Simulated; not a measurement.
Field-gradient calculation of Hf7InO16 (charge −1) (part 1 of 2)

- system: Hf7InO16 (defect cell, 24 atoms in the cell, total charge −1)
- method: DFT, PBE, plane waves, PAW, no spin polarisation

The structure derives from an entry of the Crystallography Open Database. Some settings of this run were made unusual or wrong on purpose. Figures and captions count atoms from 1; the log counts them from 0 in places.

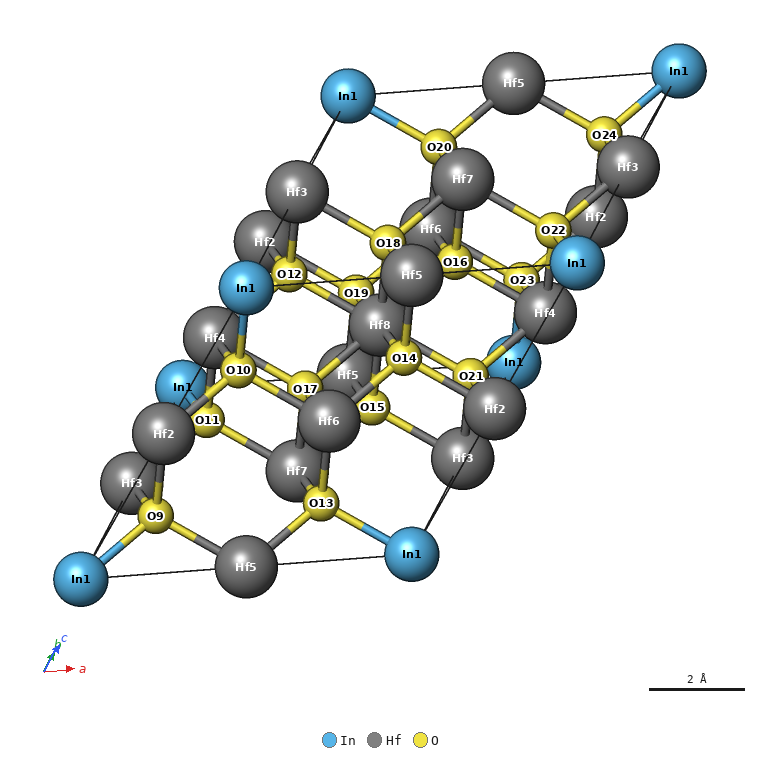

Figure 1. The input geometry (ball-and-stick view of the cell of the calculation, seen at an oblique angle; atoms are numbered from 1 in the order of the input). Near neighbours in the crystal (not all of them lie inside the picture): In has 8 O at 2.21 Å; Hf has 8 O at 2.21 Å; O has 3 Hf at 2.21 Å and 1 In at 2.21 Å; O has 4 Hf at 2.21 Å.

Input file:
```yaml
crystal:
  lattice:
    - [0.0, 5.115, 5.115]
    - [5.115, 0.0, 5.115]
    - [5.115, 5.115, 0.0]
  atoms:
    - { symbol: In, position: [0.0, 0.0, 0.0] }
    - { symbol: Hf, position: [0.0, 0.0, 0.5] }
    - { symbol: Hf, position: [0.0, 0.5, 0.0] }
    - { symbol: Hf, position: [0.0, 0.5, 0.5] }
    - { symbol: Hf, position: [0.5, 0.0, 0.0] }
    - { symbol: Hf, position: [0.5, 0.0, 0.5] }
    - { symbol: Hf, position: [0.5, 0.5, 0.0] }
    - { symbol: Hf, position: [0.5, 0.5, 0.5] }
    - { symbol: O, position: [0.125, 0.125, 0.125] }
    - { symbol: O, position: [0.125, 0.125, 0.625] }
    - { symbol: O, position: [0.125, 0.625, 0.125] }
    - { symbol: O, position: [0.125, 0.625, 0.625] }
    - { symbol: O, position: [0.625, 0.125, 0.125] }
    - { symbol: O, position: [0.625, 0.125, 0.625] }
    - { symbol: O, position: [0.625, 0.625, 0.125] }
    - { symbol: O, position: [0.625, 0.625, 0.625] }
    - { symbol: O, position: [0.375, 0.375, 0.375] }
    - { symbol: O, position: [0.375, 0.375, 0.875] }
    - { symbol: O, position: [0.375, 0.875, 0.375] }
    - { symbol: O, position: [0.375, 0.875, 0.875] }
    - { symbol: O, position: [0.875, 0.375, 0.375] }
    - { symbol: O, position: [0.875, 0.375, 0.875] }
    - { symbol: O, position: [0.875, 0.875, 0.375] }
    - { symbol: O, position: [0.875, 0.875, 0.875] }
total_charge: -1
kpoints:
  mp_grid: { grid: [3, 2, 4] }
scf:
  occupations: { method: fermi_dirac, width: 0.01 }
  max_iter: 100
hamiltonian:
  xc: pbe
  pseudopotentials: { kind: paw }
output:
  forces: true
  stress: true
  populations: true
  efg:
    quadrupole_moments_barn: { In: 0.772, Hf: 3.365, O: -0.02558 }
    contact_densities: true
```

Command:
```bash
dft run input.yaml --threads 1 --pin off --max-ram 3072MiB --backend cpu --events-out ev --progress --plain --runs-dir out
```

Output:
```
Warning: crystal.symmetry: narrowed to the stabiliser of the k-point mesh — unitary ops 48 → 2; excluded 46 operations that carry a point of the 3×2×4 mesh (shift [0, 0, 0]) off the mesh (the run samples exactly the mesh kpoints.mp_grid names, as under crystal.symmetry.detect: false, and its converged state has the mesh's symmetry, not the crystal's; ε∞, the Born charges and the force constants of a linear response (`dielectric:` by the response, `phonons.method: dfpt`) are averaged over those of the crystal's operations that the state keeps within a tolerance, where `mesh_tensors`, `unaveraged_element` or `gamma_mean_max_change_ev_ang2` stands beside them; a row that `dielectric.field_direction` solves alone is averaged likewise, with nothing beside; a Γ-centred mesh of equal divisions is mapped onto itself by every operation and keeps the whole group, as does a half-shifted one under kpoints.further_shifts: images)
In, Hf: output.efg is read without spin–orbit coupling, which moves field gradients at and beside such atoms by some per cent and up to a factor of two; PAW files take it under magnetization.noncollinear and magnetization.spin_orbit
Engine: dft, aarch64-unknown-linux-gnu
Pseudopotentials: kind: paw
Pseudopotential: In, paw, valence charge 13, recommended cutoff 420 eV (normal), In.paw
Pseudopotential: Hf, paw, valence charge 26, recommended cutoff 420 eV (normal), Hf.paw
Pseudopotential: O, paw, valence charge 6, recommended cutoff 420 eV (normal), O.paw
Functional definition: PBE
  parameter kappa = 0.804
  parameter beta = 0.06672455060314922
  exchange = pbe_x(kappa = kappa, mu = beta*pi^2/3)
  correlation = pbe_c(beta = beta)
Crystal: 24 atoms, lattice volume = 267.650 Å³
Basis set: ecut = 420 eV, 5209 PW (Γ), exchange–correlation on 100×100×100 points (8 copies of the dense FFT grid, shifted against one another)
Bands: 176, of which v1, the nominal top of the filled ones, is band 146 counted from 1 (145 counted from 0)
Symmetry: 2 space group operations
k-points: 14 of 24
Non-local potential: In, projectors of the file, l = 0: 2, l = 1: 2, l = 2: 2, l = 3: 2
Non-local potential: Hf, projectors of the file, l = 0: 3, l = 1: 2, l = 2: 2, l = 3: 3
Non-local potential: O, projectors of the file, l = 0: 2, l = 1: 2, l = 2: 1
PAW form: soft (Blöchl's): semilocal exchange-correlation on the pseudo side does not see the compensation charge
PAW one-centre angular grid: In, 590 points (default); XC on 64 Gauss nodes
PAW one-centre angular grid: Hf, 590 points (default); XC on 64 Gauss nodes
PAW one-centre angular grid: O, 110 points (default); XC on 64 Gauss nodes
Initial density: superposition of atomic densities (neutral atoms scaled as one to the charged cell's electrons: chi_scale 0, normalization atom), corrected by the library's trained network
Initial wavefunctions: pseudopotential atomic-orbital guess
Functional: x = pbe(κ = 0.804, μ = 0.2195149727645171), c = pbe(β = 0.06672455060314922)
SCF iter   1: F=—  HF=-124745.451489 eV  |F-HF|=—  |Δ(HF+E_count)|=         —  Δρ=1.75e-2  dr2=9.73e-1  ethr=1.77e-3  ⟨swp⟩=5.1  Hψ=7373  notcnv=0  defer=208
preconditioner: auto → Resta (q_TF=auto, 2.768 Å⁻¹)  ε∞=5.6  [insulator: Δε(μ)=2.906 eV  Ē_g=17.633 eV  σ=0.010 eV  W_gap=1.00  n_scr=112 (ndim 8)  ℏωp=37.8 eV  f_vac=0.065  D(μ)=0.00/eV (n_scr^D=0)  ε∞_Penn≈5.6]
SCF iter   2: F=—  HF=-124745.154493 eV  |F-HF|=—  |Δ(HF+E_count)|=   2.97e-1  Δρ=7.19e-3  dr2=1.44e-1  ethr=3.33e-4  ⟨swp⟩=2.0  Hψ=4739  notcnv=0  defer=330
SCF iter   3: F=—  HF=-124745.088567 eV  |F-HF|=—  |Δ(HF+E_count)|=   6.59e-2  Δρ=2.92e-3  dr2=3.46e-2  ethr=4.92e-5  ⟨swp⟩=2.0  Hψ=4268  notcnv=0  defer=330
SCF iter   4: F=—  HF=-124745.080348 eV  |F-HF|=—  |Δ(HF+E_count)|=   8.22e-3  Δρ=1.21e-3  dr2=2.16e-3  ethr=1.18e-5  ⟨swp⟩=3.1  Hψ=4352  notcnv=0  defer=330
SCF iter   5: F=—  HF=-124745.083850 eV  |F-HF|=—  |Δ(HF+E_count)|=   3.50e-3  Δρ=5.02e-4  dr2=5.49e-4  ethr=7.39e-7  ⟨swp⟩=2.0  Hψ=4152  notcnv=0  defer=330
SCF iter   6: F=—  HF=-124745.083512 eV  |F-HF|=—  |Δ(HF+E_count)|=   3.38e-4  Δρ=9.86e-5  dr2=3.61e-5  ethr=1.88e-7  ⟨swp⟩=2.0  Hψ=4178  notcnv=0  defer=330
SCF iter   7: F=—  HF=-124745.084035 eV  |F-HF|=—  |Δ(HF+E_count)|=   5.24e-4  Δρ=4.98e-5  dr2=7.27e-6  ethr=1.24e-8  ⟨swp⟩=2.0  Hψ=4410  notcnv=0  defer=330
SCF iter   8: F=—  HF=-124745.084038 eV  |F-HF|=—  |Δ(HF+E_count)|=   2.87e-6  Δρ=2.37e-5  dr2=1.74e-6  ethr=2.49e-9  ⟨swp⟩=3.0  Hψ=4271  notcnv=0  defer=330
SCF iter   9: F=—  HF=-124745.084039 eV  |F-HF|=—  |Δ(HF+E_count)|=   9.64e-7  Δρ=1.00e-5  dr2=2.70e-7  ethr=5.96e-10  ⟨swp⟩=2.9  Hψ=4228  notcnv=0  defer=330
SCF iter  10: F=—  HF=-124745.084039 eV  |F-HF|=—  |Δ(HF+E_count)|=   3.65e-7  Δρ=6.93e-6  dr2=1.08e-7  ethr=3.42e-11  ⟨swp⟩=10.7  Hψ=11006  notcnv=0
SCF iter  11: F=-124745.084039 eV  HF=-124745.084039 eV  |F-HF|=5.05e-9  |Δ(HF+E_count)|=   3.00e-8  Δρ=2.16e-6  dr2=1.06e-8  ethr=3.42e-11  ⟨swp⟩=4.9  Hψ=7936  notcnv=0
SCF 1 converged in 11 iterations: F = -124745.084039 eV  dr2 = 1.06e-8
  greatest PAW one-centre occupation: 0.999 electrons in one spin orbital (limit 2), on the Hf atom at site 7 (counted from 0), in its partial waves of l = 3
```

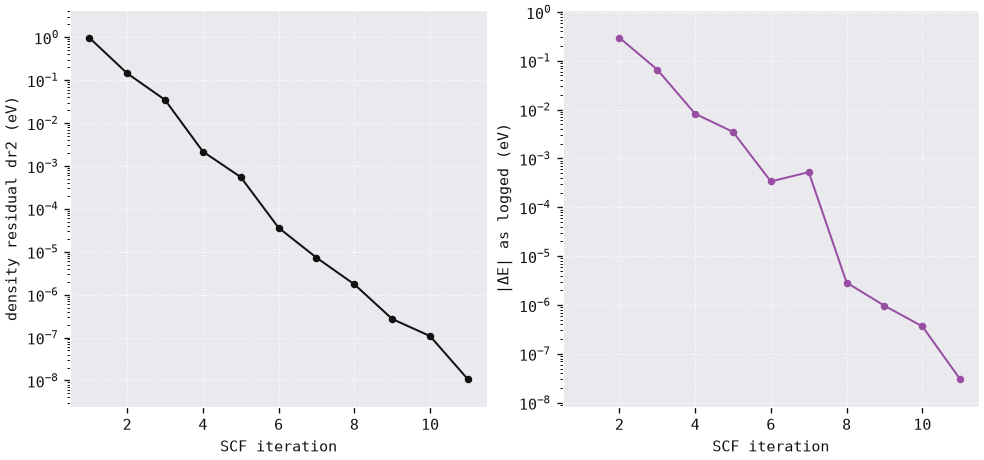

Figure 2. Convergence of the self-consistent field: density residual dr2 and size of the energy change against the SCF iteration. The residual falls at every step.

```
SCF converged after 11 iterations
Free energy (F): -124745.084039 eV
Harris-Foulkes:  -124745.084039 eV  (|F-HF|=5.05e-9)
Internal energy: -124745.084039 eV  (E = F + TS)
E sigma→0 (E₀):  -124745.084039 eV
Fermi energy:    16.330904 eV
--- Per-component energies (eV) ---
  E_band       = 203.490068
  E_kinetic    = 6011.163819
  E_local      = -43225.150269  (includes V_loc(G=0)·N_el)
  E_nonlocal   = -7561.370500
  E_hartree    = 19679.924127
  E_xc         = -3504.439350
  E_vxc        = -3481.441294  (∫ρ·V_xc dr)
  E_paw        = -55177.886818  (= ΣΔE_a)
  E_vpaw       = 9100.408728  (= ΣTr[D̂ρ^β])
  E_aug_tail   = 0.039654  (compensation charges beyond the density's cutoff)
  E_ewald      = -40967.364702
  E_smearing   = -0.000000  (= −TS)
  E_closure    = 0.000000  (closes the sum)
  E_deformation_potential = -23.412399  (in the stress; not in F)
  Σ components = -124745.084039   (vs F -124745.084039, Δ=0.00e0)
--- Forces (eV/Å), atoms counted from 1 ---
  atom   1  In     0.00000000     0.00000000     0.00000000
  atom   2  Hf     0.00000000     0.00000000     0.00000000
  atom   3  Hf     0.00000000     0.00000000     0.00000000
  atom   4  Hf     0.00000000     0.00000000     0.00000000
  atom   5  Hf     0.00000000     0.00000000     0.00000000
  atom   6  Hf     0.00000000     0.00000000     0.00000000
  atom   7  Hf     0.00000000     0.00000000     0.00000000
  atom   8  Hf     0.00000000     0.00000000     0.00000000
  atom   9  O      0.70916119     0.70971558     0.70939485
  atom  10  O     -0.70961416    -0.70968545     0.70942938
  atom  11  O     -0.70946758     0.70974746    -0.70920532
  atom  12  O     -0.15167358     0.15097641     0.15160833
  atom  13  O      0.70932748    -0.70964270    -0.70938742
  atom  14  O      0.15108142    -0.15074364     0.15130186
  atom  15  O      0.15145139     0.15097863    -0.15153666
  atom  16  O     -0.15131712    -0.15077447    -0.15115735
  atom  17  O      0.15131712     0.15077447     0.15115735
  atom  18  O     -0.15145139    -0.15097863     0.15153666
  atom  19  O     -0.15108142     0.15074364    -0.15130186
  atom  20  O     -0.70932748     0.70964270     0.70938742
  atom  21  O      0.15167358    -0.15097641    -0.15160833
  atom  22  O      0.70946758    -0.70974746     0.70920532
  atom  23  O      0.70961416     0.70968545    -0.70942938
  atom  24  O     -0.70916119    -0.70971558    -0.70939485
  max |Σ_I F_I| component: 0.00e0 eV/Å
--- Stress (GPa, compression-positive) ---
       -2.157608      -0.001102       0.006443
       -0.001102      -2.152349       0.000010
        0.006443       0.000010      -2.159042
  P = ⅓ Tr σ = -2.1563 GPa (-21.563 kbar)
--- PAW observables at the nuclei: V_zz in 10²¹ V/m², potentials from the cell's mean, atoms counted from 1 ---
  atom   1  In V_zz =    -0.004813   η = 0.0900   by run symmetry: allowed   C_q = -0.0898 MHz
            electrostatic potential = -7945.078952 V   contact ρ = 1132906.680322 e/Å³
  atom   2  Hf V_zz =    -4.437221   η = 0.8667   by run symmetry: allowed   C_q = -361.0360 MHz
            electrostatic potential = -14179.586842 V   contact ρ = 7528565.178552 e/Å³
  atom   3  Hf V_zz =    -4.441089   η = 0.8652   by run symmetry: allowed   C_q = -361.3507 MHz
            electrostatic potential = -14179.586427 V   contact ρ = 7528565.200842 e/Å³
  atom   4  Hf V_zz =    -4.437003   η = 0.8671   by run symmetry: allowed   C_q = -361.0183 MHz
            electrostatic potential = -14179.586804 V   contact ρ = 7528565.180528 e/Å³
  atom   5  Hf V_zz =    -4.439294   η = 0.8673   by run symmetry: allowed   C_q = -361.2047 MHz
            electrostatic potential = -14179.586835 V   contact ρ = 7528565.179458 e/Å³
  atom   6  Hf V_zz =    -4.434886   η = 0.8561   by run symmetry: allowed   C_q = -360.8460 MHz
            electrostatic potential = -14179.587030 V   contact ρ = 7528565.205179 e/Å³
  atom   7  Hf V_zz =    -4.440234   η = 0.8666   by run symmetry: allowed   C_q = -361.2812 MHz
            electrostatic potential = -14179.586827 V   contact ρ = 7528565.179732 e/Å³
  atom   8  Hf V_zz =    -0.032413   η = 0.3446   by run symmetry: allowed   C_q = -2.6373 MHz
            electrostatic potential = -14179.345002 V   contact ρ = 7528560.858646 e/Å³
  atom   9  O  V_zz =    +0.228157   η = 0.0241   by run symmetry: allowed   C_q = -0.1411 MHz
            electrostatic potential = -631.295609 V   contact ρ = 2156.917443 e/Å³
  atom  10  O  V_zz =    +0.233220   η = 0.0248   by run symmetry: allowed   C_q = -0.1443 MHz
            electrostatic potential = -631.296329 V   contact ρ = 2156.916973 e/Å³
  atom  11  O  V_zz =    +0.228926   η = 0.0265   by run symmetry: allowed   C_q = -0.1416 MHz
            electrostatic potential = -631.295583 V   contact ρ = 2156.917463 e/Å³
  atom  12  O  V_zz =    +0.126215   η = 0.0273   by run symmetry: allowed   C_q = -0.0781 MHz
            electrostatic potential = -630.816080 V   contact ρ = 2156.430847 e/Å³
  atom  13  O  V_zz =    +0.233218   η = 0.0245   by run symmetry: allowed   C_q = -0.1443 MHz
            electrostatic potential = -631.296262 V   contact ρ = 2156.916961 e/Å³
  atom  14  O  V_zz =    +0.118444   η = 0.0548   by run symmetry: allowed   C_q = -0.0733 MHz
            electrostatic potential = -630.816355 V   contact ρ = 2156.430466 e/Å³
  atom  15  O  V_zz =    +0.125972   η = 0.0307   by run symmetry: allowed   C_q = -0.0779 MHz
            electrostatic potential = -630.816054 V   contact ρ = 2156.430837 e/Å³
  atom  16  O  V_zz =    +0.117754   η = 0.0474   by run symmetry: allowed   C_q = -0.0728 MHz
            electrostatic potential = -630.816383 V   contact ρ = 2156.430407 e/Å³
  atom  17  O  V_zz =    +0.117754   η = 0.0474   by run symmetry: allowed   C_q = -0.0728 MHz
            electrostatic potential = -630.816383 V   contact ρ = 2156.430407 e/Å³
  atom  18  O  V_zz =    +0.125972   η = 0.0307   by run symmetry: allowed   C_q = -0.0779 MHz
            electrostatic potential = -630.816054 V   contact ρ = 2156.430837 e/Å³
  atom  19  O  V_zz =    +0.118444   η = 0.0548   by run symmetry: allowed   C_q = -0.0733 MHz
            electrostatic potential = -630.816355 V   contact ρ = 2156.430466 e/Å³
  atom  20  O  V_zz =    +0.233218   η = 0.0245   by run symmetry: allowed   C_q = -0.1443 MHz
            electrostatic potential = -631.296262 V   contact ρ = 2156.916961 e/Å³
  atom  21  O  V_zz =    +0.126215   η = 0.0273   by run symmetry: allowed   C_q = -0.0781 MHz
            electrostatic potential = -630.816080 V   contact ρ = 2156.430847 e/Å³
  atom  22  O  V_zz =    +0.228926   η = 0.0265   by run symmetry: allowed   C_q = -0.1416 MHz
            electrostatic potential = -631.295583 V   contact ρ = 2156.917463 e/Å³
  atom  23  O  V_zz =    +0.233220   η = 0.0248   by run symmetry: allowed   C_q = -0.1443 MHz
            electrostatic potential = -631.296329 V   contact ρ = 2156.916973 e/Å³
  atom  24  O  V_zz =    +0.228157   η = 0.0241   by run symmetry: allowed   C_q = -0.1411 MHz
            electrostatic potential = -631.295609 V   contact ρ = 2156.917443 e/Å³
--- Band table (eV; the first three rows and the last of 14) ---
```

Run times: of two timed runs behind this (inputs of 24 atoms), the shorter needed 30 s of wall time and the longer 82 s, on one thread of Arm Neoverse V1. The hosts were shared with other jobs. The program was a development build.
